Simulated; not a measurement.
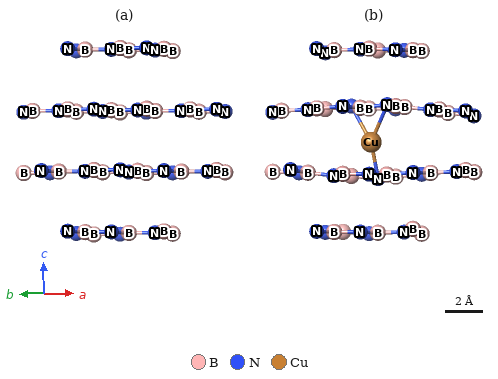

Left: perfect BN. Right: the same region with one point defect, after relaxing the atoms in a supercell of 48 sites. A ball-and-stick model of the atoms within 6.0 Å of one point, in a slice 4.2 Å thick across the line of sight, seen from a free direction.

Theory: DFT PBE+D3(BJ), scalar-relativistic, plane waves, PAW. Settings: plane-wave cutoff 420 eV; k-point mesh 2 × 2 × 2; occupations gaussian; smearing width 0.01 eV; mesh shifted by (0.5, 0.5, 0.5); collinear spin. The cell is small and the k-mesh coarse, so the numbers are rough. The axes drawn are those of the host's conventional cell.

Question: Which defect is it?

Answer: An extra copper atom is put between the host's atoms (an interstitial).

The charge state of the cell is 0.

Question: How does the lattice respond?

Answer: The Cu atom starts with 2 N at 1.83 to 1.85 Å, 2 B at 1.86 Å around its place and ends with 3 B at 2.04 to 2.21 Å, 3 N at 2.04 to 2.37 Å. Of the host's atoms, a nitrogen atom moves furthest from its site, by 0.35 Å. The Cu atom itself moves about 0.41 Å from where it was put, the exact value depending on how a shift of the host is counted. The cell's net moment is 1.00 μB. Relaxing the atoms from the host's sites lowers the energy by 1.47 eV. At a tolerance of 0.02 Å the relaxed supercell has space group Cm.

Wall times, where recorded: PBE+D3(BJ) single point (48 atoms), 15 s; PBE+D3(BJ) relaxation (49 atoms), 8.1 min. They ran on 4 threads of Arm Neoverse V1. Launch command: `dft run input.yaml --threads 4 --pin off --max-ram 6144MiB --backend cpu --events-out ev --progress --plain --runs-dir out`. This isn't a like-for-like benchmark. The machines were shared, so the times are rough. The program was a development build.
